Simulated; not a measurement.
System: HfO2, space group Pca2_1, 12 atoms in the cell.

```
Hf O
1.0
     5.21946    0.00000    0.00000
     0.00000    5.00476    0.00000
     0.00000    0.00000    5.03269
Hf O
4 8
Direct
  0.96699 0.73252 0.74144
  0.53301 0.73252 0.24144
  0.46699 0.26748 0.74144
  0.03301 0.26748 0.24144
  0.63213 0.92865 0.87927
  0.86787 0.92865 0.37927
  0.23395 0.53988 0.49229
  0.26605 0.53988 0.99229
  0.76605 0.46012 0.99229
  0.73395 0.46012 0.49229
  0.13213 0.07135 0.87927
  0.36787 0.07135 0.37927
```

Level of theory: PBE, built-in PAW, spin-orbit coupling, no magnetisation, 5×6×5 k mesh, 420 eV cutoff, Fermi-Dirac smearing of 0.05 eV.

What will the band structure and density of states look like? The path is Γ–X–S–Y–Γ–Z–U–R–T–Z|Y–T|U–X|S–R.

The material is gapped. The gap along this path is 4.50 eV and indirect, from the valence-band top at Γ to the conduction-band bottom between S and R; the smallest direct gap is 4.66 eV, between U and X. Points of the k mesh off the path narrow it to 4.43 eV. At X the lowest conduction band lies only 0.06 eV higher. The top valence band spans 0.8 eV and the lowest conduction band 0.7 eV. The direct gaps are 4.93 eV at S, 4.94 eV at Y and 4.97 eV at Γ.

LDA, GGA and most meta-GGA functionals understate gaps. The cell is at 9 GPa in this functional. The usual form of HfO2 is monoclinic. In reduced coordinates of the cell that was run, X is (0, 0.5, 0), S is (0, 0.5, 0.5), Y is (0, 0, 0.5), Z is (0.5, 0, 0), U is (0.5, 0.5, 0), R is (0.5, 0.5, 0.5) and T is (0.5, 0, 0.5).

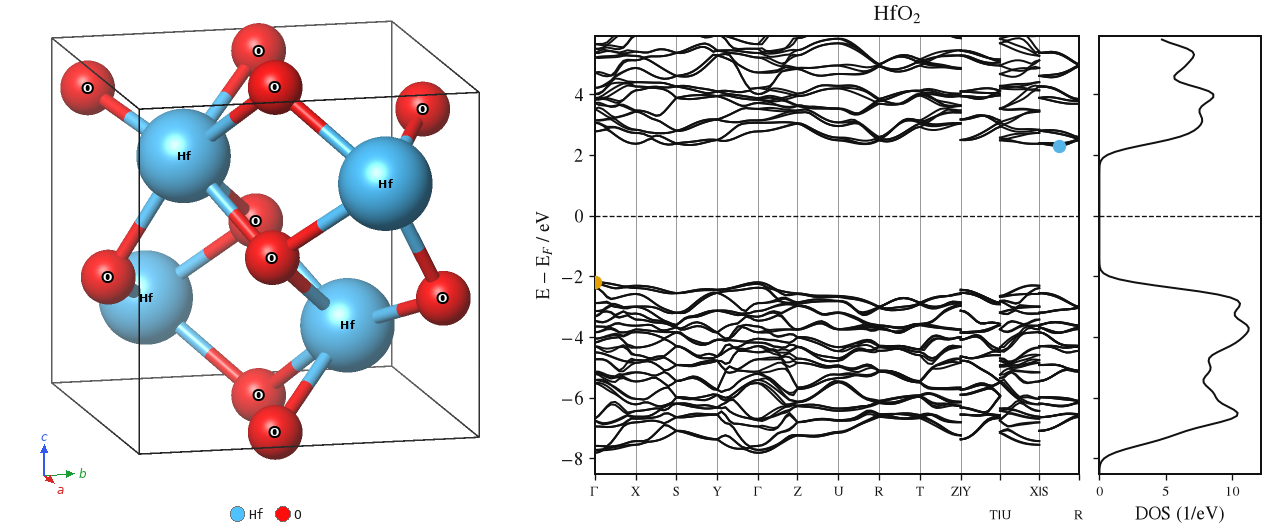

Band structure and density of states, beside the structure. Energies are counted from the Fermi level. The DOS curve is built from the levels of the k mesh with Gaussians 0.55 eV wide, which also blur the band edges; ripples of that width can come from the mesh.

Run time: the PBE band structure with spin-orbit coupling behind this (12 atoms in its input) took 7.2 min of wall time on 2 threads of Intel Xeon 6975P-C (Granite Rapids), with a peak memory of 3 GiB. Command: `dft run input.yaml --threads 2 --pin off --max-ram 5120MiB --backend cpu --events-out ev --progress --plain --runs-dir out`. The host was shared, and the program was a development build.
